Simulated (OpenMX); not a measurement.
# NiSb: 7 runs along one coordinate

System: NiSb (P6₃/mmc, 4 atoms in the cell).
Method: Kohn-Sham DFT of a periodic cell, LDA, OpenMX 2013 LDA set, spin-polarised (OpenMX 3.8.5).

The 7 runs differ only in the geometry, by an even scaling of the cell at fixed fractional positions. The structure derives from an entry of the Crystallography Open Database.

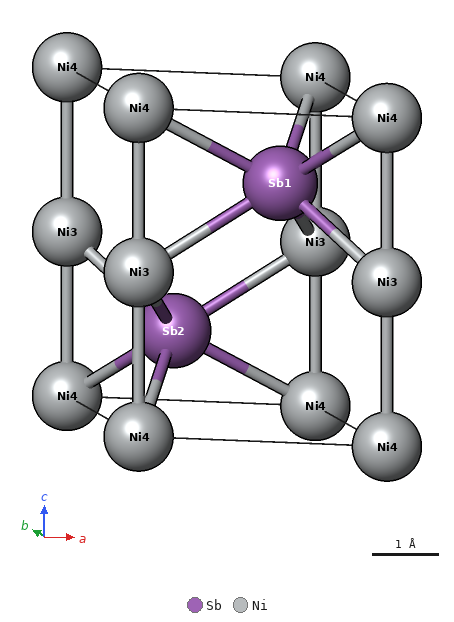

Figure 1. The structure of run 4 (ball-and-stick view of the cell of the calculation, seen slightly off an axis; atoms are numbered from 1 in the order of the input). An atom can appear more than once, as a periodic image.

## Input of run 4
```
System.CurrrentDirectory             ./
System.Name                          NiSb
DATA.PATH                            ./DFT_DATA13
level.of.stdout                      1
level.of.fileout                     0
Species.Number                       2
<Definition.of.Atomic.Species
  Sb  Sb7.0-s3p2d2           Sb_CA13
  Ni  Ni6.0H-s3p2d2          Ni_CA13H
Definition.of.Atomic.Species>

Atoms.Number                         4
Atoms.SpeciesAndCoordinates.Unit     FRAC
<Atoms.SpeciesAndCoordinates
    1  Sb    0.6666666667    0.3333333333    0.7500000000   7.500  7.500
    2  Sb    0.3333333333    0.6666666667    0.2500000000   7.500  7.500
    3  Ni    0.0000000000    0.0000000000    0.5000000000   9.500  8.500
    4  Ni    0.0000000000    0.0000000000    0.0000000000   9.500  8.500
Atoms.SpeciesAndCoordinates>

Atoms.UnitVectors.Unit               Ang
<Atoms.UnitVectors
     3.9280000000    0.0000000000    0.0000000000
    -1.9640000000    3.4017477861    0.0000000000
     0.0000000000    0.0000000000    5.1200000000
Atoms.UnitVectors>

scf.XcType                           LSDA-CA
scf.SpinPolarization                 on
scf.ElectronicTemperature            580.226
scf.energycutoff                     500.0
scf.maxIter                          160
scf.EigenvalueSolver                 band
scf.Kgrid                            9 9 5
scf.Mixing.Type                      rmm-diisk
scf.Init.Mixing.Weight               0.01
scf.Min.Mixing.Weight                0.001
scf.Max.Mixing.Weight                0.2
scf.Mixing.History                   40
scf.Mixing.StartPulay                15
scf.criterion                        1.0e-8
scf.stress.tensor                    on
MD.Type                              nomd
Band.dispersion                      on
Band.Nkpath                          9
<Band.kpath
   11   0.000000  0.000000  0.000000    0.500000  0.000000  0.000000  G M
    6   0.500000  0.000000  0.000000    0.333333  0.333333  0.000000  M K
   12   0.333333  0.333333  0.000000    0.000000  0.000000  0.000000  K G
    7   0.000000  0.000000  0.000000    0.000000  0.000000  0.500000  G A
   11   0.000000  0.000000  0.500000    0.500000  0.000000  0.500000  A L
    6   0.500000  0.000000  0.500000    0.333333  0.333333  0.500000  L H
   12   0.333333  0.333333  0.500000    0.000000  0.000000  0.500000  H A
    7   0.500000  0.000000  0.500000    0.500000  0.000000  0.000000  L M
    7   0.333333  0.333333  0.000000    0.333333  0.333333  0.500000  K H
Band.kpath>
```

Command:
```bash
openmx NiSb.dat -nt 1 > NiSb.std
```

Run 3 has the same physical settings and fractional positions; its lattice vectors (Å) are:
```
   3.901637    0.000000    0.000000
  -1.950818    3.378917    0.000000
   0.000000    0.000000    5.085637
```

## Results, with one run withheld

| run | volume per atom (Å³) | free energy per atom, from the lowest run given (meV) |
| --- | --- | --- |
| 1 | 16.077 | 33.04 |
| 2 | 16.419 | 14.58 |
| 3 | 16.761 | ? |
| 4 | 17.103 | 0.00 |
| 5 | 17.446 | 2.08 |
| 6 | 17.788 | 9.62 |
| 7 | 18.130 | 22.00 |

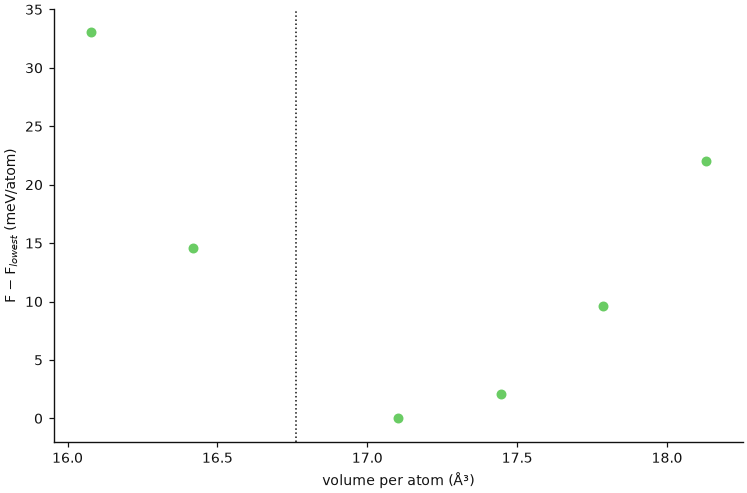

Figure 2. Free energy per atom of the runs given; the dotted line marks run 3.

Estimate the energy of run 3 from the others.

A cubic polynomial in V^(−2/3) (the Birch–Murnaghan form), fitted to the 6 runs given, misses them by at most 0.05 meV per atom. With x = V^(−2/3) − 0.15046 Å⁻², it reads F = −0.097494 + 111.11 x + 7.4635e+05 x² + 2.1693e+06 x³ (meV per atom). At run 3 it gives 3.87 meV per atom, and the run itself gives 3.84. The fit has its minimum at 17.147 Å³ per atom, where V d²F/dV² gives 140 GPa. Cell shape and fractional positions are held, so this is the stiffness under even scaling; the relaxed bulk modulus wasn't computed.

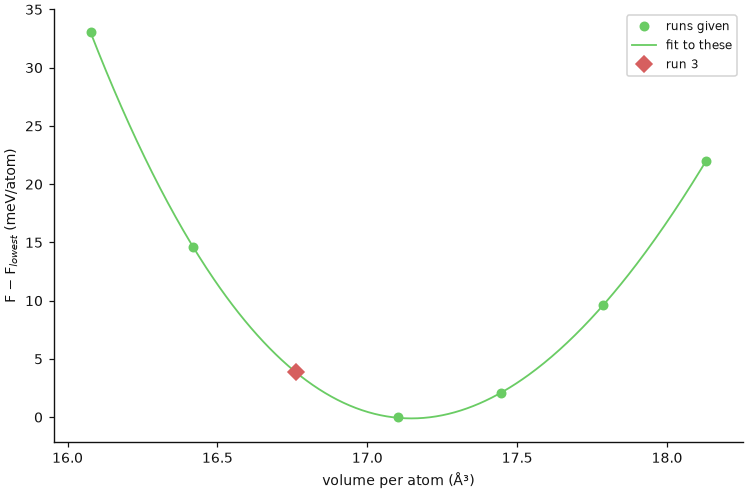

Figure 3. The fit and the withheld run.

## Some lines of the output (run 3)
```
[...]
  Cell_Volume =    452.445355003866 (Bohr^3)
        Total energy (Hartree) at MD = 1
   kloop=0
   kloop=1
   kloop=202
```

Notes: Points of doubt noted for this run: few d functions beyond semicore. With a small basis of atomic orbitals these values can differ much from converged plane-wave results.

Wall-clock times with 4 atoms in the input: LDA band structure, 7.7 min; LDA single point (6 runs), 7.5 to 8.3 min each. They ran on one thread of Arm Neoverse V1. The times give a sense of scale, and aren't a controlled comparison. The hosts were shared with other jobs.
